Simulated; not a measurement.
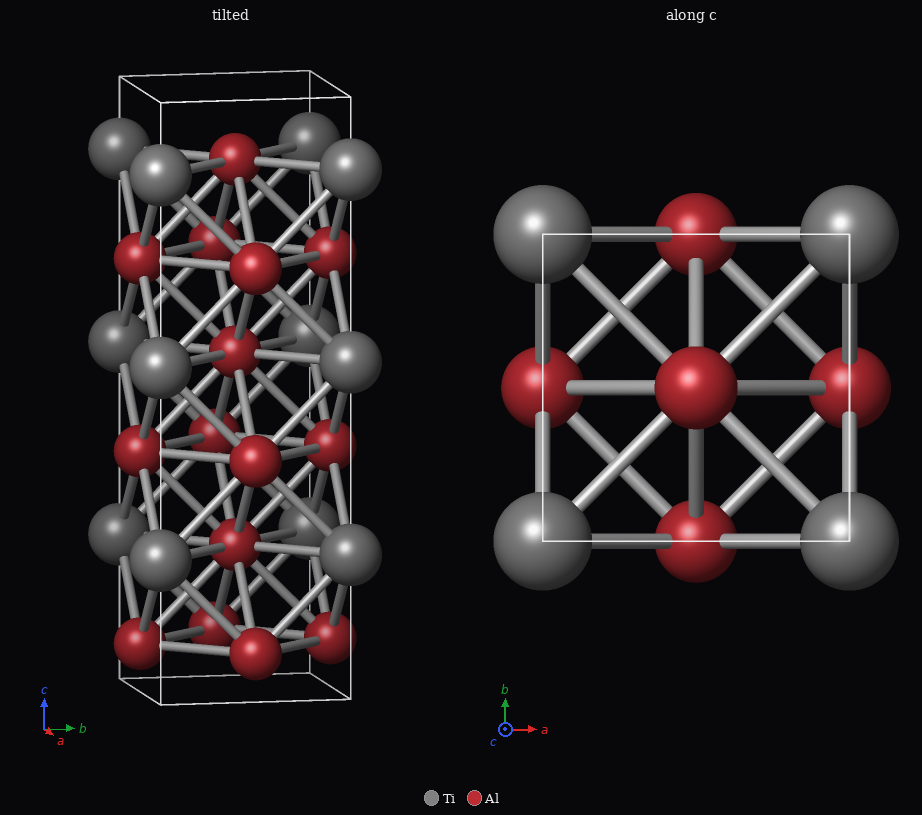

Shown here is a ball-and-stick view of the crystal, taken slightly off an axis and along the c axis. The lines enclose the conventional unit cell; boundary atoms appear with their images.

Characterise what is shown.

- The formula is TiAl3.
- The space group is P4mm (No. 99); the lattice is primitive tetragonal.
- The cell comprises 3 formula units: 3 Ti, 9 Al.
- Neighbours within bonding distance: Ti 8 to 12 (mean 10.7) and Al 8 to 12 (mean 10.7).

Origin of the cell: a structure listed in the Materials Project. The crystal was then opened or pressed together across a cut. The program was used for an electronic-structure calculation on it.

At this level of theory the run's own cell isn't at rest (forces up to 1.0 eV/Å), so its distances can differ from those at equilibrium, the more so the softer the solid.

A run of the PBEsol single point behind this (12 atoms in its input) took 32 s on 2 threads of Arm Neoverse V2, with a peak memory of 0.75 GiB. The host was shared, and the program was a development build.
